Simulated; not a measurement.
**Run report: InGaAs$_{2}$, single-point calculation**

The run: single-point calculation of InGaAs$_{2}$ (P1, 4 atoms in the cell). Method and program: DFT, PBE, plane waves, PAW, no spin polarisation.

The structure derives from a Materials Project entry. Some settings of this run were made unusual or wrong on purpose. Figures and captions count atoms from 1; the log counts them from 0 in places.

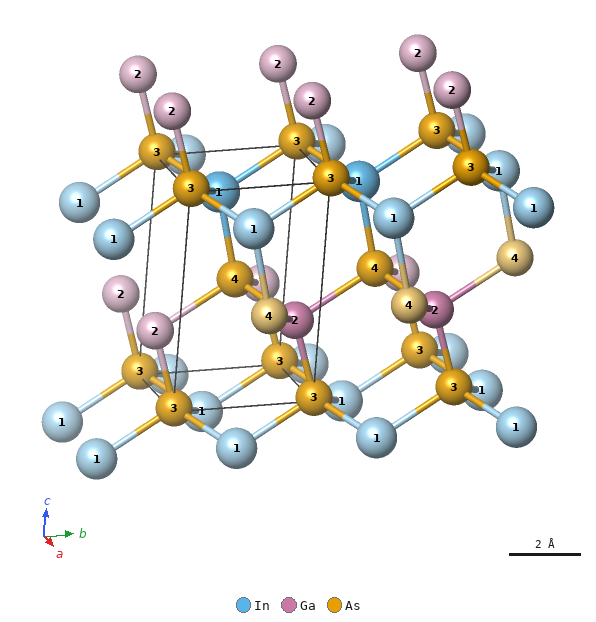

**Figure 1.** The structure (ball-and-stick view of the reduced cell, repeated 1 × 2 × 1, seen slightly off an axis; neighbours outside the cell are drawn fainter; atoms are numbered from 1 in the order of the input).

The input:
```yaml
crystal:
  lattice:
    - [2.1102567208, 1.2183572858, 6.9135949306]
    - [-2.1102567208, 1.2183572858, 6.9135949306]
    - [0.0, -2.4367145716, 6.9135949306]
  atoms:
    - { symbol: In, position: [0.6207021028, 0.6262773013, 0.6308692765] }
    - { symbol: Ga, position: [0.1463401787, 0.1128589206, 0.1007642628] }
    - { symbol: As, position: [-0.0091796893, 0.0141631321, 0.0108303916] }
    - { symbol: As, position: [0.4921384079, 0.4967016459, 0.5075370691] }
basis:
  ecutwfc: 420
kpoints:
  mp_grid: { grid: [12, 12, 12] }
hamiltonian:
  xc: pbe
scf:
  occupations: { method: fixed }
  max_iter: 50
output:
  forces: true
  eigenvalues: true
  stress: true
```

Hardware: 2 threads of Arm Neoverse V2, 24 GiB of memory available, shared host.

Launch command:
```bash
dft run input.yaml --threads 2 --pin off --max-ram 5120MiB --backend cpu --events-out ev --progress --plain --runs-dir out
```

Output:
```
basis.fft_grid_basis auto: the FFT boxes are laid along the combinations [[1, 0, -1], [0, 1, -1], [0, 0, 1]] of the cell's own vectors, 4.221, 4.221 and 7.330 Å long. The dense box has 30×30×50 points. Along the cell's own vectors, as sized, it would have 50×50×50, 2.78 times as many. basis.fft_grid_basis: typed keeps the cell's own vectors: state it where this run's energies or levels are differenced outside the engine with another run's, or held beside a run that keeps those vectors.
Engine: dft, aarch64-unknown-linux-gnu
Pseudopotentials: kind: paw
Pseudopotential: In, paw, valence charge 13, recommended cutoff 420 eV (normal), In.paw
Pseudopotential: Ga, paw, valence charge 13, recommended cutoff 420 eV (normal), Ga.paw
Pseudopotential: As, paw, valence charge 15, recommended cutoff 420 eV (normal), As.paw
Functional definition: PBE
  parameter kappa = 0.804
  parameter beta = 0.06672455060314922
  exchange = pbe_x(kappa = kappa, mu = beta*pi^2/3)
  correlation = pbe_c(beta = beta)
Crystal: 4 atoms, lattice volume = 106.651 Å³
Basis set: ecut = 420 eV, 2093 PW (Γ), FFT grids on a1−a3, a2−a3, a3, exchange–correlation on 60×60×100 points (8 copies of the dense FFT grid, shifted against one another)
Bands: 34, of which v1, the nominal top of the filled ones, is band 28 counted from 1 (27 counted from 0)
Symmetry: 1 space group operations
Space group: P1 (ITA 1), of the structure as read, at distance tolerance 4.7e-5 Å
k-points: 868 of 1728 (time reversal used)
Non-local potential: In, projectors of the file, l = 0: 2, l = 1: 2, l = 2: 2, l = 3: 2
Non-local potential: Ga, projectors of the file, l = 0: 2, l = 1: 2, l = 2: 3, l = 3: 1
Non-local potential: As, projectors of the file, l = 0: 2, l = 1: 2, l = 2: 3, l = 3: 1
PAW form: soft (Blöchl's): semilocal exchange-correlation on the pseudo side does not see the compensation charge
PAW one-centre angular grid: In, 590 points (default); XC on 64 Gauss nodes
PAW one-centre angular grid: Ga, 590 points (default); XC on 64 Gauss nodes
PAW one-centre angular grid: As, 590 points (default); XC on 64 Gauss nodes
Initial density: superposition of atomic densities (neutral atoms: chi_scale 0, normalization atom), corrected by the library's trained network
Initial wavefunctions: pseudopotential atomic-orbital guess
Functional: x = pbe(κ = 0.804, μ = 0.2195149727645171), c = pbe(β = 0.06672455060314922)
SCF iter   1: F=—  HF=-19094.079056 eV  |F-HF|=—  |Δ(HF+E_count)|=         —  Δρ=2.12e-3  dr2=1.10e-2  ethr=1.77e-3  ⟨swp⟩=5.0  Hψ=99668  notcnv=0  defer=3450
preconditioner: auto → Resta (q_TF=auto, 2.451 Å⁻¹)  ε∞=3.3  [insulator: Δε(μ)=0.106 eV  Ē_g=14.107 eV  n_scr=28 (ndim 8)  ℏωp=21.6 eV  f_vac=0.111  ε∞_Penn≈3.3]
SCF iter   2: F=—  HF=-19094.074401 eV  |F-HF|=—  |Δ(HF+E_count)|=   4.66e-3  Δρ=1.07e-3  dr2=2.19e-3  ethr=1.96e-5  ⟨swp⟩=2.0  Hψ=53820  notcnv=0  defer=3472
SCF iter   3: F=—  HF=-19094.074112 eV  |F-HF|=—  |Δ(HF+E_count)|=   2.89e-4  Δρ=4.67e-4  dr2=3.25e-4  ethr=3.91e-6  ⟨swp⟩=2.0  Hψ=45487  notcnv=0  defer=2604
automatic band count: iteration 3 solves 33 bands in place of 34: the levels show a gap, and the empty bands left out lie too high to hold charge; the band table lists the bands solved (type scf.n_extra_bands for more)
SCF iter   4: F=—  HF=-19094.074060 eV  |F-HF|=—  |Δ(HF+E_count)|=   5.23e-5  Δρ=2.10e-4  dr2=7.64e-5  ethr=5.80e-7  ⟨swp⟩=2.0  Hψ=44780  notcnv=0  defer=2602
SCF iter   5: F=—  HF=-19094.074095 eV  |F-HF|=—  |Δ(HF+E_count)|=   3.55e-5  Δρ=8.24e-5  dr2=1.32e-5  ethr=1.36e-7  ⟨swp⟩=2.0  Hψ=43435  notcnv=0  defer=523
SCF iter   6: F=—  HF=-19094.074111 eV  |F-HF|=—  |Δ(HF+E_count)|=   1.60e-5  Δρ=2.70e-5  dr2=1.06e-6  ethr=2.35e-8  ⟨swp⟩=2.0  Hψ=43751  notcnv=0  defer=1038
SCF iter   7: F=-19094.074113 eV  HF=-19094.074113 eV  |F-HF|=1.63e-7  |Δ(HF+E_count)|=   1.90e-6  Δρ=9.87e-6  dr2=9.31e-8  ethr=1.79e-10  ⟨swp⟩=7.6  Hψ=161074  notcnv=0
SCF 1 converged in 7 iterations: F = -19094.074113 eV  dr2 = 9.31e-8
  greatest PAW one-centre occupation: 0.999 electrons in one spin orbital (limit 2), on the As atom at site 3 (counted from 0), in its partial waves of l = 2
SCF converged after 7 iterations
Free energy (F): -19094.074113 eV
Harris-Foulkes:  -19094.074113 eV  (|F-HF|=1.63e-7)
Internal energy: -19094.074113 eV  (E = F + TS)
E sigma→0 (E₀):  -19094.074113 eV
Fermi energy:    7.422340 eV
--- Per-component energies (eV) ---
  E_band       = -663.025584
  E_kinetic    = 563.705250
  E_local      = -7410.042198  (includes V_loc(G=0)·N_el)
  E_nonlocal   = -549.188244
  E_hartree    = 3649.437700
  E_xc         = -441.705838
  E_vxc        = -314.320154  (∫ρ·V_xc dr)
  E_paw        = -9815.048063  (= ΣΔE_a)
  E_vpaw       = -252.067560  (= ΣTr[D̂ρ^β])
  E_aug_tail   = -0.000073  (compensation charges beyond the density's cutoff)
  E_ewald      = -5091.232646
  E_smearing   = -0.000000  (= −TS)
  E_closure    = -0.000000  (closes the sum)
  Σ components = -19094.074113   (vs F -19094.074113, Δ=0.00e0)
--- Forces (eV/Å), atoms counted from 1 ---
  atom   1  In    -0.30306763    -0.02975010    -0.10221788
  atom   2  Ga    -0.30583668    -0.50367650     1.27247636
  atom   3  As     0.31800170     0.01790250    -0.40626075
  atom   4  As     0.29091455     0.51553517    -0.76400325
  max |Σ_I F_I| component: 1.19e-5 eV/Å
--- Stress (GPa, compression-positive) ---
       -0.372468      -0.479339       0.456105
       -0.479339       0.148765       0.368394
        0.456105       0.368394       1.992338
  P = ⅓ Tr σ = 0.5895 GPa (5.895 kbar)
--- Band table (eV; the first three rows and the last of 868) ---
  k-point 0: bands = ["-27.8309", "-27.8232", "-27.8162", "-27.8082", "-27.8055", "-27.7514", "-27.7495", "-27.7324", "-27.7302", "-27.7279", "-7.4827", "-7.4120", "-7.4042", "-7.3734", "-7.3689", "-7.2272", "-7.1756", "-7.1640", "-7.0624", "-7.0554", "-4.6959", "-3.1457", "1.0472", "6.0952", "6.4010", "6.8707", "6.9441", "7.2086", "7.5264", "8.2906", "10.8194", "11.0448", "11.1850"]
  k-point 1: bands = ["-27.8309", "-27.8232", "-27.8162", "-27.8082", "-27.8055", "-27.7514", "-27.7495", "-27.7323", "-27.7302", "-27.7279", "-7.4829", "-7.4140", "-7.4036", "-7.3731", "-7.3694", "-7.2286", "-7.1750", "-7.1630", "-7.0639", "-7.0555", "-4.6316", "-3.1070", "1.0802", "5.5923", "6.0049", "6.3053", "6.8100", "7.2946", "8.0727", "8.8002", "10.8211", "11.0886", "11.4061"]
  k-point 2: bands = ["-27.8308", "-27.8232", "-27.8162", "-27.8081", "-27.8054", "-27.7513", "-27.7495", "-27.7323", "-27.7301", "-27.7279", "-7.4834", "-7.4202", "-7.4015", "-7.3724", "-7.3704", "-7.2360", "-7.1730", "-7.1565", "-7.0683", "-7.0552", "-4.4442", "-3.0001", "1.1614", "4.7357", "4.9428", "6.0834", "6.4894", "6.9230", "8.8575", "9.5402", "10.5613", "11.5621", "11.8103"]
  k-point 867: bands = ["-27.8309", "-27.8232", "-27.8162", "-27.8082", "-27.8055", "-27.7514", "-27.7495", "-27.7324", "-27.7302", "-27.7279", "-7.4790", "-7.4115", "-7.4033", "-7.3730", "-7.3683", "-7.2336", "-7.1769", "-7.1652", "-7.0627", "-7.0557", "-4.2786", "-3.8580", "2.8891", "3.4633", "6.4244", "6.6443", "6.7316", "7.0541", "8.2999", "8.8060", "11.2848", "11.8854", "11.9797"]
```

Outcome:

- outcome: converged
- space group (tolerance 0.01 Å): P1 (1)
- electrons treated: 56
- free energy: −19094.0741 eV
- Fermi energy: 7.422 eV
- gap on the k-point mesh: 0.10 eV
- pressure: 0.59 GPa
- largest force (length of the vector): 1.402 eV/Å
- wall time: 2.3 min (CPU time 4.6 min)
- peak memory: 2.1 GiB

Remarks:

The input was spoiled on purpose: fixed occupations whatever the gap (`scf.occupations`). It hardly changed the energy here: the run converged to that of the sound run within 1 meV per atom.
